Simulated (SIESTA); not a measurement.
## A series of single points on NbRu

System: NbRu (Pm-3m, 2 atoms in the cell).
Method: Kohn-Sham DFT of a periodic cell, LDA, PseudoDojo 0.4 standard, converted to PSML, no spin polarisation (SIESTA 5.4.2).

The 7 runs differ only in the geometry, by an even scaling of the cell at fixed fractional positions. The structure derives from an entry of the Crystallography Open Database.

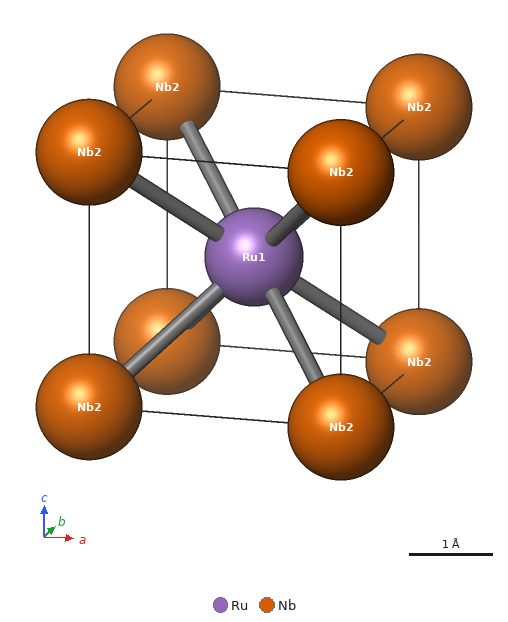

Figure 1. The structure of run 4 (ball-and-stick view of the cell of the calculation, seen slightly off an axis; atoms are numbered from 1 in the order of the input). An atom can appear more than once, as a periodic image.

## Input of run 4
```
SystemName                      NbRu
SystemLabel                     NbRu
NumberOfSpecies                 2
NumberOfAtoms                   2
%block ChemicalSpeciesLabel
  1  44 Ru
  2  41 Nb
%endblock ChemicalSpeciesLabel

LatticeConstant                 1.0 Ang
%block LatticeVectors
     3.1840000000     0.0000000000     0.0000000000
     0.0000000000     3.1840000000     0.0000000000
     0.0000000000     0.0000000000     3.1840000000
%endblock LatticeVectors
AtomicCoordinatesFormat         Fractional
%block AtomicCoordinatesAndAtomicSpecies
     0.5000000000     0.5000000000     0.5000000000  1  Ru
     0.0000000000     0.0000000000     0.0000000000  2  Nb
%endblock AtomicCoordinatesAndAtomicSpecies

%block kgrid.MonkhorstPack
    8   0   0  0.0
    0   8   0  0.0
    0   0   8  0.0
%endblock kgrid.MonkhorstPack
XC.Functional                   LDA
XC.Authors                      PW92
PAO.BasisSize                   DZP
PAO.EnergyShift                 0.003 Ry
Mesh.Cutoff                     800 Ry
OccupationFunction              FD
ElectronicTemperature           0.05 eV
MaxSCFIterations                120
SCF.MustConverge                false
SCF.Mixer.Method                Pulay
SCF.Mixer.Weight                0.25
SCF.Mixer.History               8
SCF.DM.Tolerance                5.0e-05
SCF.H.Tolerance                 1.0e-03 eV
WriteForces                     true
Charge.Mulliken                 end
%block PAO.Basis
  Ru 5
  n=4 0 2
    3.003 0.000
  n=5 0 2
    8.463 0.000
  n=4 1 2
    3.442 0.000
  n=5 1 1
    8.463
  n=4 2 2
    5.937 0.000
  Nb 5
  n=4 0 2
    3.366 0.000
  n=5 0 2
    9.041 0.000
  n=4 1 2
    3.905 0.000
  n=5 1 1
    9.041
  n=4 2 2
    7.312 0.000
%endblock PAO.Basis
```

Command:
```bash
siesta NbRu.fdf > NbRu.out 2>&1
```

Run 3 differs from it as follows:
```diff
-     3.1840000000     0.0000000000     0.0000000000
-     0.0000000000     3.1840000000     0.0000000000
-     0.0000000000     0.0000000000     3.1840000000
+     3.1626302286     0.0000000000     0.0000000000
+     0.0000000000     3.1626302286     0.0000000000
+     0.0000000000     0.0000000000     3.1626302286
```

## Results, with one run withheld

| run | volume per atom (Å³) | free energy per atom, from the lowest run given (meV) | pressure (GPa) |
| --- | --- | --- | --- |
| 1 | 15.171 | 1.26 | 3.50 |
| 2 | 15.494 | 0.00 | −2.20 |
| 3 | 15.817 | ? | ? |
| 4 | 16.139 | 28.84 | −11.82 |
| 5 | 16.462 | 56.77 | −15.81 |
| 6 | 16.785 | 92.36 | −19.41 |
| 7 | 17.108 | 134.77 | −22.69 |

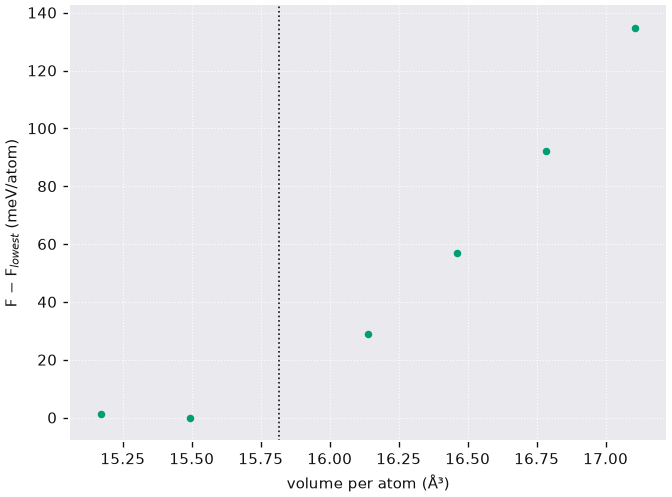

Figure 2. Free energy per atom of the runs given; the dotted line marks run 3.

What should run 3 give?

A cubic polynomial in V^(−2/3) (the Birch–Murnaghan form), fitted to the 6 runs given, misses them by at most 0.01 meV per atom. With x = V^(−2/3) − 0.15639 Å⁻², it reads F = 31.106 − 11795 x + 1.0769e+06 x² + 1.937e+06 x³ (meV per atom). At run 3 it gives 9.61 meV per atom, and the run itself gives 9.58. The slope of the fit gives a pressure −dF/dV of −7.27 GPa there, and the run prints −7.18 GPa. The two needn't agree exactly: the fit is approximate, and the printed stress carries an error of its own. The fit has its minimum at 15.367 Å³ per atom, where V d²F/dV² gives 269 GPa: the bulk modulus at this level, since symmetry fixes the shape and the positions.

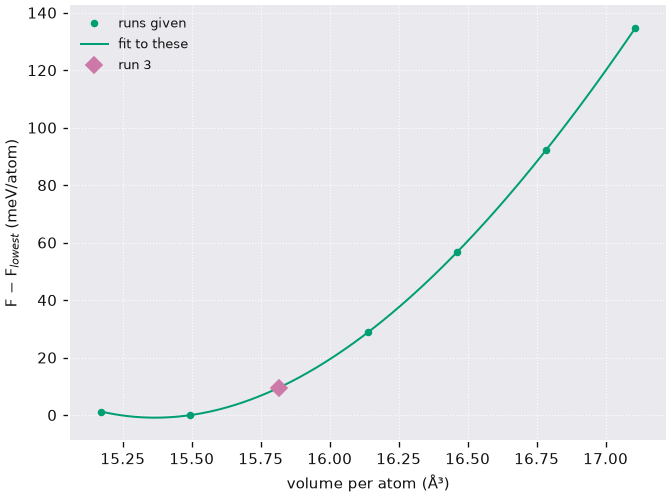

Figure 3. The fit and the withheld run.

## Some lines of the output (run 3)
```
[...]
outcell: Cell volume (Ang**3)        :     31.6334
stepf: Fermi-Dirac step function
siesta: Etot    =     -4446.130524
siesta: FreeEng =     -4446.155663
        iscf     Eharris(eV)        E_KS(eV)     FreeEng(eV)     dDmax    Ef(eV) dHmax(eV)
siesta: E_KS(eV) =            -4448.0566
siesta: E_KS - E_eggbox =     -4448.0566
siesta: Etot    =     -4448.056553
siesta: FreeEng =     -4448.087913
siesta:         Fermi =      -4.916412
siesta: Cell volume =         31.633355 Ang**3
    Orbital volume contribution        =           3.188298 eV
```

Notes: Points of doubt noted for this run: mulliken charges of long orbitals. With a small basis of atomic orbitals these values can differ much from converged plane-wave results.

Run times: 7 timed runs behind this (LDA single point; inputs of 2 atoms) took 88 s to 1.8 min of wall time each (median 1.7 min), on one thread of Arm Neoverse V2. The hosts were shared with other jobs, which can slow a run.
